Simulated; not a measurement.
NbN

Input

```
crystal:
  lattice:
    - [0.0, 2.1945, 2.1945]
    - [2.1945, 0.0, 2.1945]
    - [2.1945, 2.1945, 0.0]
  atoms:
    - { symbol: Nb, position: [0.5, 0.5, 0.5] }
    - { symbol: "N", position: [0.0, 0.0, 0.0] }
basis:
  ecutwfc: 420
kpoints:
  mp_grid: { grid: [16, 16, 16] }
hamiltonian:
  xc: pbe
scf:
  occupations: { method: gaussian, width: 0.1 }
output:
  forces: true
  stress: true
  eigenvalues: true
  write_density: true
  write_potential: true
  elf: true
  volumetric_format: npy
relax:
  adjacent_minimum: "off"
  f_tol: 0.005
  max_steps: 80
  cell: { stress_tol: 0.05 }
```

Launched as:

```sh
dft run input.yaml --threads 1 --pin off --max-ram 3072MiB --backend cpu --events-out ev --progress --plain --runs-dir out
```

Below, planes, directions and counts refer to the conventional cell (a = 4.42 Å, b = 4.42 Å, c = 4.42 Å, α = 90.00°, β = 90.00°, γ = 90.00°).

The fields are those of the relaxed geometry.

Space group Fm-3m.

Computed with DFT PBE, scalar-relativistic, plane waves, PAW.

### Predict the valence pseudo-density and electron localisation function between the atoms.

Nb–N (2.21 Å): ρ is about 0.53 e/Å³ halfway; the ELF peaks at about 0.80 in the valence shell of N, 0.6 Å from its nucleus, and is about 0.15 at the midpoint; no shared electron pair shows on this line.

### Metal or insulator at this level of theory?

It has no gap at the Fermi level in this calculation; for some compounds with open d or f shells that is a failure of the functional, or of the magnetic order tried, and not a property.

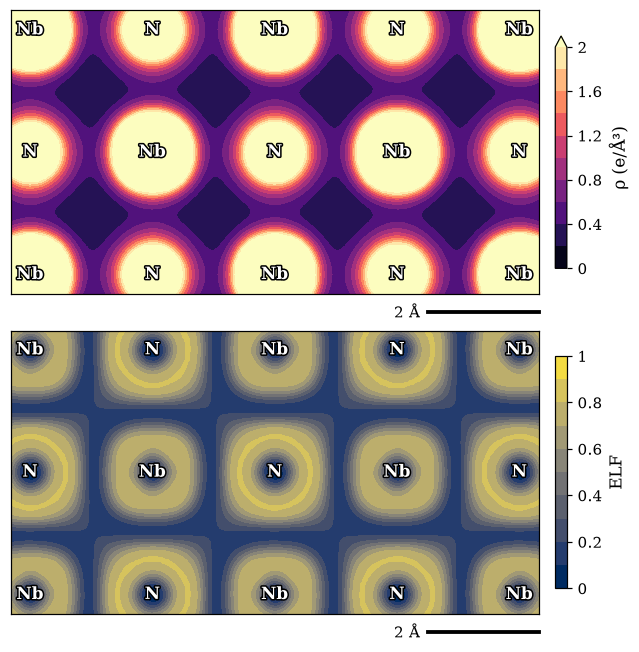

Computed valence pseudo-density and electron localisation function on the (010) plane of the conventional cell, in this order. 

A run of the PBE cell relaxation behind this (2 atoms in its input) took 24 s on one thread of Arm Neoverse V1. The host was shared, so the time is rough. The program was a development build.
